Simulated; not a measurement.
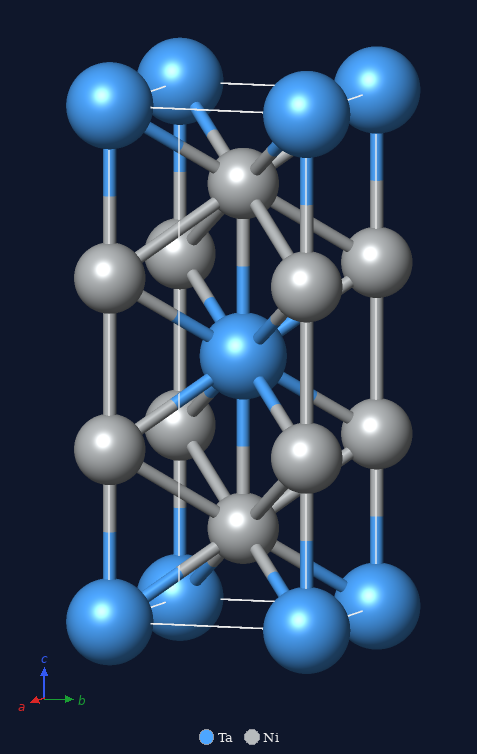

Ball-and-stick model, viewed slightly off an axis. The outline marks the conventional unit cell. Cell: a = 3.17 Å, b = 3.17 Å, c = 7.90 Å, α = 90.00°, β = 90.00°, γ = 90.00°.

It goes back to a structure as deposited in the Crystallography Open Database. Earlier steps of the study may have refined or changed the cell and positions. It was run through an electronic-structure code as a DFT input.

Characterise what is shown.

It has the composition TaNi₂. The atoms follow space group I4/mmm (No. 139); the Bravais lattice is body-centred tetragonal. Cell content 2 Ta, 4 Ni; Z = 2. Each Ta has ten Ni at about 2.6 Å. Ni is linked to five Ta and five Ni (about 2.6 Å to Ta, 2.6 Å to Ni). Some metal-metal contacts may not be counted. The bonds build a three-dimensional framework.

Electronic-structure method: unnamed code, DFT PBE, scalar-relativistic, plane waves, PAW. Parameters: a 420 eV plane-wave basis, k-points about 0.16 Å⁻¹ apart, Gaussian smearing of 0.1 eV, no spin polarisation (a spin-restricted run, not always the ground state).

Predict the gap.

No gap: in this calculation bands cross the Fermi level.

What net charge does each kind of atom have (Bader)?

Ta +1.17 e; Ni -0.58 e.

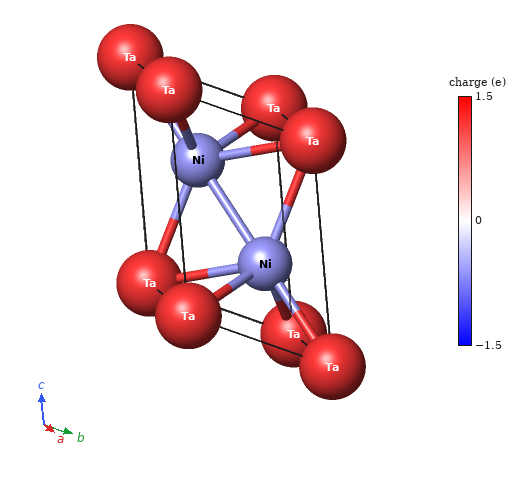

The atoms coloured by those charges. The run's cell of 3 atoms is drawn in a reduced setting, so axes and origin can differ from the first picture.

Does this geometry sit at a stationary point of the energy?

Yes. All forces vanish to within 0.01 eV/Å. The pressure is 0.0 GPa, close to zero.

The PBE single point behind this (3 atoms in its input) took 65 s of wall time on one thread of AMD EPYC 9R45 (Zen 5). Command: `dft run input.yaml --threads 1 --pin off --max-ram 2560MiB --backend cpu --events-out ev --progress --plain --runs-dir out`. The host was shared, and the program was a development build.
